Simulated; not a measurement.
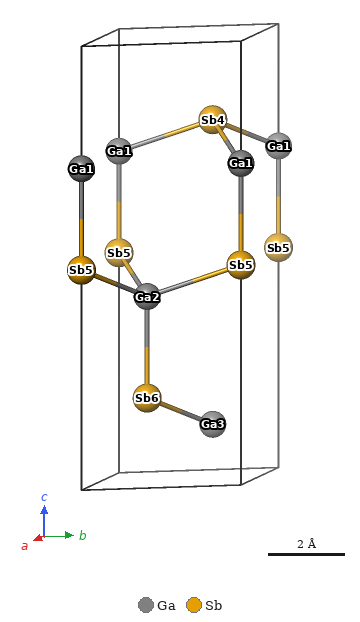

Fig. 1: The structure as given in the input (ball-and-stick view of the cell of the calculation, set on other vectors, seen slightly off an axis; atoms are numbered from 1 in the order of the input).

# What a change does: single-point calculation on GaSb

System: GaSb (P3m1, 6 atoms in the cell).
Method of the first run: DFT PBE, scalar-relativistic, plane waves, PAW, no spin polarisation.

The structure derives from an entry of the Crystallography Open Database. Text and figures count atoms from 1; the logs count them from 0 in places.

Input file, the first run:
```yaml
crystal:
  lattice:
    - [3.1069206315, -3.1069206315, 0.0]
    - [3.1069206315, 0.0, -3.1069206315]
    - [6.7911915322, 6.7911915322, 6.7911915322]
  atoms:
    - { symbol: Ga, position: [1.0, 0.0, 0.7243939601] }
    - { symbol: Ga, position: [0.3333333333, 0.3333333333, 0.4193988188] }
    - { symbol: Ga, position: [0.6666666667, 0.6666666667, 0.1144036775] }
    - { symbol: Sb, position: [0.6666666667, 0.6666666667, 0.8006427454] }
    - { symbol: Sb, position: [1.0, 1.0, 0.4956476041] }
    - { symbol: Sb, position: [0.3333333333, 0.3333333333, 0.1906524628] }
basis:
  ecutwfc: 420
kpoints:
  mp_grid: { grid: [16, 16, 6] }
hamiltonian:
  xc: pbe
scf:
  occupations: { method: gaussian, width: 0.15 }
output:
  forces: true
  stress: true
  eigenvalues: true
  write_density: true
  write_potential: true
  elf: true
  volumetric_format: npy
```

Launched with:
```bash
dft run input.yaml --threads 2 --pin off --max-ram 5120MiB --backend cpu --events-out ev --progress --plain --runs-dir out
```

Hardware: 2 threads of Intel Xeon (Sapphire Rapids), 32 GiB of memory available, shared host.

Output, shortened to warnings, some set-up lines, iterations and results (the first run):
```
Basis set: ecut = 420 eV, 3861 PW (Γ), exchange–correlation on 60×60×160 points (8 copies of the dense FFT grid, shifted against one another)
Symmetry: 6 space group operations
k-points: 162 of 1536 (time reversal used)
Initial density: superposition of atomic densities (neutral atoms: chi_scale 0, normalization atom), corrected by the library's trained network
[...]
SCF iter   1: F=—  HF=-30802.710296 eV  |F-HF|=—  |Δ(HF+E_count)|=         —  Δρ=2.16e-3  dr2=4.45e-2  ethr=1.77e-3  ⟨swp⟩=6.9  Hψ=31296  notcnv=0
SCF iter   2: F=—  HF=-30802.713151 eV  |F-HF|=—  |Δ(HF+E_count)|=   2.85e-3  Δρ=2.31e-3  dr2=8.26e-2  ethr=5.30e-5  ⟨swp⟩=2.1  Hψ=13975  notcnv=0  defer=335
SCF iter   3: F=—  HF=-30802.699627 eV  |F-HF|=—  |Δ(HF+E_count)|=   1.35e-2  Δρ=6.65e-4  dr2=4.19e-3  ethr=5.30e-5  ⟨swp⟩=2.0  Hψ=10620  notcnv=0  defer=335
SCF iter   4: F=—  HF=-30802.698888 eV  |F-HF|=—  |Δ(HF+E_count)|=   7.38e-4  Δρ=1.79e-4  dr2=1.86e-4  ethr=4.99e-6  ⟨swp⟩=2.0  Hψ=14599  notcnv=0  defer=335
SCF iter   5: F=—  HF=-30802.698847 eV  |F-HF|=—  |Δ(HF+E_count)|=   4.15e-5  Δρ=4.47e-5  dr2=4.97e-6  ethr=2.22e-7  ⟨swp⟩=2.0  Hψ=14588  notcnv=0  defer=335
SCF iter   6: F=—  HF=-30802.698900 eV  |F-HF|=—  |Δ(HF+E_count)|=   5.28e-5  Δρ=1.37e-5  dr2=1.76e-6  ethr=5.91e-9  ⟨swp⟩=2.0  Hψ=14286  notcnv=0  defer=1
SCF iter   7: F=—  HF=-30802.698900 eV  |F-HF|=—  |Δ(HF+E_count)|=   9.05e-8  Δρ=5.55e-6  dr2=2.28e-7  ethr=2.09e-9  ⟨swp⟩=2.0  Hψ=11346  notcnv=0  defer=1
SCF iter   8: F=-30802.698900 eV  HF=-30802.698900 eV  |F-HF|=2.64e-9  |Δ(HF+E_count)|=   2.76e-9  Δρ=1.86e-6  dr2=9.31e-9  ethr=1.19e-10  ⟨swp⟩=14.5  Hψ=57998  notcnv=0
SCF 1 converged in 8 iterations: F = -30802.698900 eV  dr2 = 9.31e-9
SCF converged after 8 iterations
Free energy (F): -30802.698900 eV
Harris-Foulkes:  -30802.698900 eV  (|F-HF|=2.64e-9)
Internal energy: -30802.692228 eV  (E = F + TS)
E sigma→0 (E₀):  -30802.695564 eV
Entropy (-TS):   -0.006672 eV (-1.112 meV/atom)
Fermi energy:    6.098320 eV
--- Per-component energies (eV) ---
  E_band       = -906.371692
  E_kinetic    = 963.215652
  E_local      = -12851.563726  (includes V_loc(G=0)·N_el)
  E_nonlocal   = 2359.355555
  E_hartree    = 5898.543079
  E_xc         = -619.227828
  E_vxc        = -457.931480  (∫ρ·V_xc dr)
  E_paw        = -19691.938857  (= ΣΔE_a)
  E_vpaw       = -2716.535960  (= ΣTr[D̂ρ^β])
  E_aug_tail   = -0.000358  (compensation charges beyond the density's cutoff)
  E_ewald      = -6861.075745
  E_smearing   = -0.006672  (= −TS)
  E_closure    = -0.000000  (closes the sum)
  Σ components = -30802.698900   (vs F -30802.698900, Δ=0.00e0)
--- Forces (eV/Å), atoms counted from 1 ---
  atom   1  Ga     0.15664941     0.15664941     0.15664941
  atom   2  Ga     0.12441607     0.12441607     0.12441607
  atom   3  Ga    -0.31782279    -0.31782279    -0.31782279
  atom   4  Sb     0.43370419     0.43370419     0.43370419
  atom   5  Sb    -0.11984145    -0.11984145    -0.11984145
  atom   6  Sb    -0.27710857    -0.27710857    -0.27710857
  max |Σ_I F_I| component: 3.15e-6 eV/Å
--- Stress (GPa, compression-positive) ---
       -0.790328      -0.595667      -0.595667
       -0.595667      -0.790328      -0.595667
       -0.595667      -0.595667      -0.790328
  P = ⅓ Tr σ = -0.7903 GPa (-7.903 kbar)
```

For the second run the input was changed thus:
```diff
-  mp_grid: { grid: [16, 16, 6] }
+  mp_grid: { grid: [20, 20, 8] }
-  write_density: true
-  write_potential: true
-  elf: true
-  volumetric_format: npy
```

What does this change do to the results?

The free energy of the second run is 0.03 meV per atom higher, which measures how much it depends on this numerical setting. The number of SCF iterations is the same. The irreducible k-points go from 162 to 319. On the same kind of shared host the second run took about 1.5 times as long.

Output, shortened to warnings, some set-up lines, iterations and results (the second run):
```
Basis set: ecut = 420 eV, 3861 PW (Γ), exchange–correlation on 60×60×160 points (8 copies of the dense FFT grid, shifted against one another)
Symmetry: 6 space group operations
k-points: 319 of 3200 (time reversal used)
Initial density: superposition of atomic densities (neutral atoms: chi_scale 0, normalization atom), corrected by the library's trained network
[...]
SCF iter   1: F=—  HF=-30802.710167 eV  |F-HF|=—  |Δ(HF+E_count)|=         —  Δρ=2.16e-3  dr2=4.48e-2  ethr=1.77e-3  ⟨swp⟩=6.9  Hψ=61662  notcnv=0
SCF iter   2: F=—  HF=-30802.712941 eV  |F-HF|=—  |Δ(HF+E_count)|=   2.77e-3  Δρ=2.31e-3  dr2=8.25e-2  ethr=5.33e-5  ⟨swp⟩=2.0  Hψ=27327  notcnv=0  defer=650
SCF iter   3: F=—  HF=-30802.699433 eV  |F-HF|=—  |Δ(HF+E_count)|=   1.35e-2  Δρ=6.60e-4  dr2=4.02e-3  ethr=5.33e-5  ⟨swp⟩=2.0  Hψ=20804  notcnv=0  defer=650
SCF iter   4: F=—  HF=-30802.698721 eV  |F-HF|=—  |Δ(HF+E_count)|=   7.12e-4  Δρ=1.80e-4  dr2=1.81e-4  ethr=4.78e-6  ⟨swp⟩=2.0  Hψ=28781  notcnv=0  defer=647
SCF iter   5: F=—  HF=-30802.698681 eV  |F-HF|=—  |Δ(HF+E_count)|=   4.01e-5  Δρ=4.38e-5  dr2=5.25e-6  ethr=2.15e-7  ⟨swp⟩=2.0  Hψ=28737  notcnv=0  defer=647
SCF iter   6: F=—  HF=-30802.698733 eV  |F-HF|=—  |Δ(HF+E_count)|=   5.17e-5  Δρ=1.42e-5  dr2=2.12e-6  ethr=6.25e-9  ⟨swp⟩=2.0  Hψ=28113  notcnv=0  defer=8
SCF iter   7: F=—  HF=-30802.698732 eV  |F-HF|=—  |Δ(HF+E_count)|=   1.37e-7  Δρ=5.64e-6  dr2=1.70e-7  ethr=2.53e-9  ⟨swp⟩=2.0  Hψ=17636  notcnv=0  defer=8
SCF iter   8: F=-30802.698732 eV  HF=-30802.698732 eV  |F-HF|=4.68e-9  |Δ(HF+E_count)|=   1.10e-8  Δρ=1.78e-6  dr2=7.37e-9  ethr=1.19e-10  ⟨swp⟩=10.7  Hψ=71263  notcnv=0
SCF 1 converged in 8 iterations: F = -30802.698732 eV  dr2 = 7.37e-9
SCF converged after 8 iterations
Free energy (F): -30802.698732 eV
Harris-Foulkes:  -30802.698732 eV  (|F-HF|=4.68e-9)
Internal energy: -30802.691920 eV  (E = F + TS)
E sigma→0 (E₀):  -30802.695326 eV
Entropy (-TS):   -0.006813 eV (-1.135 meV/atom)
Fermi energy:    6.093617 eV
--- Per-component energies (eV) ---
  E_band       = -906.368554
  E_kinetic    = 963.216918
  E_local      = -12851.569183  (includes V_loc(G=0)·N_el)
  E_nonlocal   = 2359.356422
  E_hartree    = 5898.548008
  E_xc         = -619.227770
  E_vxc        = -457.931486  (∫ρ·V_xc dr)
  E_paw        = -19691.940213  (= ΣΔE_a)
  E_vpaw       = -2716.538457  (= ΣTr[D̂ρ^β])
  E_aug_tail   = -0.000358  (compensation charges beyond the density's cutoff)
  E_ewald      = -6861.075745
  E_smearing   = -0.006813  (= −TS)
  E_closure    = -0.000000  (closes the sum)
  Σ components = -30802.698732   (vs F -30802.698732, Δ=0.00e0)
--- Forces (eV/Å), atoms counted from 1 ---
  atom   1  Ga     0.15725082     0.15725082     0.15725082
  atom   2  Ga     0.12481632     0.12481632     0.12481632
  atom   3  Ga    -0.31774591    -0.31774591    -0.31774591
  atom   4  Sb     0.43345125     0.43345125     0.43345125
  atom   5  Sb    -0.12023728    -0.12023728    -0.12023728
  atom   6  Sb    -0.27753862    -0.27753862    -0.27753862
  max |Σ_I F_I| component: 3.42e-6 eV/Å
--- Stress (GPa, compression-positive) ---
       -0.789850      -0.595828      -0.595828
       -0.595828      -0.789850      -0.595828
       -0.595828      -0.595828      -0.789850
  P = ⅓ Tr σ = -0.7898 GPa (-7.898 kbar)
```

The two runs side by side:

| quantity | the first run | the second run |
| --- | --- | --- |
| outcome | converged | converged |
| free energy per atom (eV) | −5133.7831 | −5133.7831 |
| energy per atom, smearing taken to zero (eV) | −5133.7826 | −5133.7826 |
| gap on the mesh (eV) | 0.00 | 0.00 |
| pressure (GPa) | −0.79 | −0.79 |
| largest force (eV/Å) | 0.751 | 0.751 |
| SCF iterations | 8 | 8 |
| irreducible k-points | 162 | 319 |
| plane waves at Γ | 3861 | 3861 |
| wall time (shared host) | 56 s | 84 s |
